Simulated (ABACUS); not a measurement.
## Electronic-structure run of Al (part 2 of 2)

Al (Fm-3m, 1 atom in the cell); Kohn-Sham DFT of a periodic cell, M06-L, SG15 ONCV 1.2 PBE, no spin polarisation (ABACUS 3.10.1); cutoff 938.79 eV, 7×7×7 k-mesh, fermi-dirac of 0.05 eV. The structure derives from an entry of the Crystallography Open Database.

Geometry of the input (Å; fractional positions):
```
2.8635  0.0000  0.0000
1.4318  2.4799  0.0000
1.4318  0.8266  2.3380
Al 0.0000  0.0000  0.0000
```

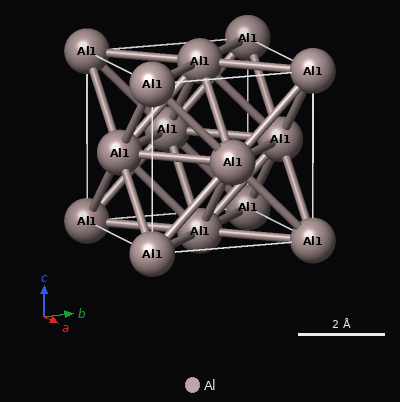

Figure 1. The input geometry (ball-and-stick view of the cell 4 times as large as that of the calculation, set on its symmetry axes, seen slightly off an axis; atoms are numbered from 1 in the order of the input).

### Output, continued
```
----------------------------------------------------------
 E_KohnSham     -138.5621759735      -1885.2351205186
 E_Harris       -139.4744169078      -1897.6467951738
 E_Fermi        0.8112506550         11.0376314149
----------------------------------------------------------

 PW ALGORITHM --------------- ION=   1  ELEC=   2--------------------------------

 Density error is 0.00159539252333
                          Error Threshold = 0.00024366656012
----------------------------------------------------------
     Energy           Rydberg                 eV
----------------------------------------------------------
 E_KohnSham     -138.5761862240      -1885.4257397554
 E_Harris       -138.6458581659      -1886.3736751564
 E_Fermi        0.7993513884         10.8757335861
----------------------------------------------------------

 PW ALGORITHM --------------- ION=   1  ELEC=   3--------------------------------

 Density error is 0.000349251442316
                          Error Threshold = 1.45035683939e-05
----------------------------------------------------------
     Energy           Rydberg                 eV
----------------------------------------------------------
 E_KohnSham     -138.5809216776      -1885.4901689070
 E_Harris       -138.6450690833      -1886.3629391359
 E_Fermi        0.8002134014         10.8874618744
----------------------------------------------------------

 PW ALGORITHM --------------- ION=   1  ELEC=   4--------------------------------

 Density error is 6.3438259649e-05
                          Error Threshold = 3.17501311196e-06
----------------------------------------------------------
     Energy           Rydberg                 eV
----------------------------------------------------------
 E_KohnSham     -138.5824167120      -1885.5105098931
 E_Harris       -138.5850664764      -1885.5465617882
 E_Fermi        0.8031398417         10.9272781376
----------------------------------------------------------

 PW ALGORITHM --------------- ION=   1  ELEC=   5--------------------------------

 Density error is 1.41229713243e-05
                          Error Threshold = 5.76711451355e-07
----------------------------------------------------------
     Energy           Rydberg                 eV
----------------------------------------------------------
 E_KohnSham     -138.5826559132      -1885.5137643934
 E_Harris       -138.5910103074      -1885.6274317570
 E_Fermi        0.8074110940         10.9853915062
----------------------------------------------------------

 PW ALGORITHM --------------- ION=   1  ELEC=   6--------------------------------

 Density error is 1.45959565504e-06
                          Error Threshold = 1.28390648403e-07
----------------------------------------------------------
     Energy           Rydberg                 eV
----------------------------------------------------------
 E_KohnSham     -138.5827009449      -1885.5143770806
 E_Harris       -138.5832999956      -1885.5225275839
 E_Fermi        0.8066860873         10.9755272845
----------------------------------------------------------

 PW ALGORITHM --------------- ION=   1  ELEC=   7--------------------------------

 Density error is 1.95672207372e-07
                          Error Threshold = 1.32690514095e-08
----------------------------------------------------------
     Energy           Rydberg                 eV
----------------------------------------------------------
 E_KohnSham     -138.5827046002      -1885.5144268140
 E_Harris       -138.5840747569      -1885.5330687524
 E_Fermi        0.8062613783         10.9697488227
----------------------------------------------------------

 PW ALGORITHM --------------- ION=   1  ELEC=   8--------------------------------

 Density error is 6.83270793676e-09
                          Error Threshold = 1.77883824884e-09
----------------------------------------------------------
     Energy           Rydberg                 eV
----------------------------------------------------------
 E_KohnSham     -138.5827048991      -1885.5144308799
 E_KS(sigma->0) -138.5826155129      -1885.5132147187
 E_Harris       -138.5829290843      -1885.5174810766
 E_band         -37.2236353065       -506.4535404425
 E_one_elec     -84.7289266515       -1152.7961878843
 E_Hartree      34.4693955267        468.9801857785
 E_xc           -15.8294098072       -215.3701693549
 E_Ewald        -72.4935851947       -986.3258270969
 E_entropy(-TS) -0.0001787723        -0.0024323223
 E_descf        0.0000000000         0.0000000000
 E_exx          0.0000000000         0.0000000000
 E_Fermi        0.8063511523         10.9709702601
----------------------------------------------------------

 charge density convergence is achieved
 final etot is -1885.5144309 eV
 EFERMI = 10.97097026 eV

 STATE ENERGY(eV) AND OCCUPATIONS    NSPIN == 1
 1/5 kpoint (Cartesian) = 0.0000 0.0000 0.0000 (1067 pws)
       1       -96.2589     0.00583090
       2       -55.5051     0.00583090
       3       -55.5051     0.00583090
       4       -55.5051     0.00583090
       5      -0.407900     0.00583090
       6        23.5744        0.00000
       7        23.5744        0.00000
       8        23.5744        0.00000
       9        25.9421        0.00000
      10        25.9421        0.00000
      11        25.9421        0.00000
      12        27.4917        0.00000
      13        30.8807        0.00000
      14        30.8807        0.00000
      15        32.6572        0.00000
      16        35.8246        0.00000

 2/5 kpoint (Cartesian) = 0.049889 0.028803 0.020367 (1073 pws)
       1       -96.2585      0.0466472
       2       -55.5089      0.0466472
       3       -55.5057      0.0466472
       4       -55.5057      0.0466472
       5       0.154857      0.0466472
       6        18.6380    1.18447e-68
       7        22.7027        0.00000
       8        22.7027        0.00000
       9        26.0022        0.00000
      10        27.6606        0.00000
      11        27.6606        0.00000
      12        28.6093        0.00000
      13        28.6093        0.00000
      14        31.4338        0.00000
      15        32.0677        0.00000
      16        38.0412        0.00000

 3/5 kpoint (Cartesian) = 0.099778 0.057607 0.040734 (1083 pws)
       1       -96.2578      0.0466472
       2       -55.5174      0.0466472
       3       -55.5071      0.0466472
       4       -55.5071      0.0466472
       5        1.82948      0.0466472
       6        13.0875    1.92665e-20
       7        22.0365        0.00000
       8        22.0365        0.00000
       9        25.4436        0.00000
      10        25.5147        0.00000
      11        25.5147        0.00000
      12        29.3171        0.00000
      13        31.3390        0.00000
      14        31.3390        0.00000
      15        37.1345        0.00000
      16        44.7345        0.00000

 4/5 kpoint (Cartesian) = 0.14967 0.086410 0.061101 (1089 pws)
       1       -96.2571      0.0466472
       2       -55.5242      0.0466472
       3       -55.5082      0.0466472
       4       -55.5082      0.0466472
       5        4.57645      0.0466472
       6        8.36255      0.0466472
       7        22.2136        0.00000
       8        22.2136        0.00000
       9        23.4640        0.00000
      10        23.4640        0.00000
      11        25.6118        0.00000
      12        27.3001        0.00000
      13        35.4084        0.00000
      14        35.4084        0.00000
      15        42.0443        0.00000
      16        43.5791        0.00000

 5/5 kpoint (Cartesian) = 0.049889 0.028803 -0.040734 (1070 pws)
       1       -96.2583      0.0349854
       2       -55.5088      0.0349854
       3       -55.5066      0.0349854
       4       -55.5066      0.0349854
       5       0.341941      0.0349854
       6        20.5903    9.81434e-86
       7        20.7057    9.75451e-87
       8        20.7057    9.75451e-87
       9        24.1577        0.00000
      10        25.0440        0.00000
      11        29.9545        0.00000
      12        29.9545        0.00000
      13        31.5839        0.00000
      14        31.9936        0.00000
      15        34.4895        0.00000
      16        36.6191        0.00000

------------------------------------------------------------------------------------------
 TOTAL-FORCE (eV/Angstrom)
------------------------------------------------------------------------------------------
                       Al1         0.0000000000         0.0000000000         0.0000000000
------------------------------------------------------------------------------------------

----------------------------------------------------------------
 TOTAL-STRESS (KBAR)
----------------------------------------------------------------
       -78.9533923354         0.0000000000        -0.0000000000
        -0.0000000000       -78.9533923383        -0.0000000011
        -0.0000000000        -0.0000000011       -78.9533923386
----------------------------------------------------------------
 TOTAL-PRESSURE: -78.953392 KBAR

 --------------------------------------------
 !FINAL_ETOT_IS -1885.5144308798614929 eV
 --------------------------------------------
```

### Standard output
```
ABACUS v3.10.1

               Atomic-orbital Based Ab-initio Computation at UStc

 dft_functional readin is: MGGA_X_M06_L+MGGA_C_M06_L
 dft_functional in pseudopot file is: PBE
 Please make sure this is what you need

%%%%%%%%%%%%%%%%%%%%%%%%%%%%%%%%%%%%%%%%%%%%%%%%%%%%%%%%%%%%%%%%%%%%%%%%%%%%%%%%%%%%%%%%%%%%%%%%%%%%%%%%%
 Warning: the number of valence electrons in pseudopotential > 3 for Al: [Ne] 3s2 3p1
 Pseudopotentials with additional electrons can yield (more) accurate outcomes, but may be less efficient.
 If you're confident that your chosen pseudopotential is appropriate, you can safely ignore this warning.
%%%%%%%%%%%%%%%%%%%%%%%%%%%%%%%%%%%%%%%%%%%%%%%%%%%%%%%%%%%%%%%%%%%%%%%%%%%%%%%%%%%%%%%%%%%%%%%%%%%%%%%%%

 UNIFORM GRID DIM        : 30 * 30 * 30
 UNIFORM GRID DIM(BIG)   : 30 * 30 * 30
func,idMGGA_X_M06_L 203
func,idMGGA_C_M06_L 233
 ---------------------------------------------------------
 Self-consistent calculations for electrons
 ---------------------------------------------------------
 SPIN    KPOINTS         PROCESSORS  THREADS
 1       20              4           4
 ---------------------------------------------------------
 Use plane wave basis
 ---------------------------------------------------------
 ELEMENT NATOM       XC
 Al      1
 ---------------------------------------------------------
 Initial plane wave basis and FFT box
 ---------------------------------------------------------
 -------------------------------------------
 SELF-CONSISTENT :
 -------------------------------------------
 START CHARGE      : atomic
 ITER       ETOT/eV          EDIFF/eV         DRHO         DKIN
 DA1     -1.88523512e+03   0.00000000e+00   2.6803e-02   7.7213e-01
 DA2     -1.88542574e+03  -1.90619237e-01   1.5954e-03   2.2895e-01
 DA3     -1.88549017e+03  -6.44291516e-02   3.4925e-04   6.0834e-03
 DA4     -1.88551051e+03  -2.03409861e-02   6.3438e-05   4.0344e-02
 DA5     -1.88551376e+03  -3.25450024e-03   1.4123e-05   1.2226e-02
 DA6     -1.88551438e+03  -6.12687233e-04   1.4596e-06   3.0642e-03
 DA7     -1.88551443e+03  -4.97333892e-05   1.9567e-07   4.5856e-04
 DA8     -1.88551443e+03  -4.06584877e-06   6.8327e-09   2.5070e-04
----------------------------------------------------------------
 TOTAL-STRESS (KBAR)
----------------------------------------------------------------
       -78.9533923354         0.0000000000        -0.0000000000
        -0.0000000000       -78.9533923383        -0.0000000011
        -0.0000000000        -0.0000000011       -78.9533923386
----------------------------------------------------------------
 TOTAL-PRESSURE: -78.953392 KBAR
```

### Summary

- outcome: converged
- space group (tolerance 0.01 Å): Fm-3m (225)
- electrons treated: 11
- free energy: −1885.5144 eV
- Fermi energy of the self-consistent step: 10.971 eV
- gap on the k-point mesh: none (metallic)
- pressure: −7.90 GPa
- largest force (length of the vector): under 0.001 eV/Å
- hardware: 4 threads of Intel Xeon (Sapphire Rapids), 16 GiB of memory available, shared host

### Notes

The cell is under a tension of 7.9 GPa at this level, so it is not at its volume of zero pressure.
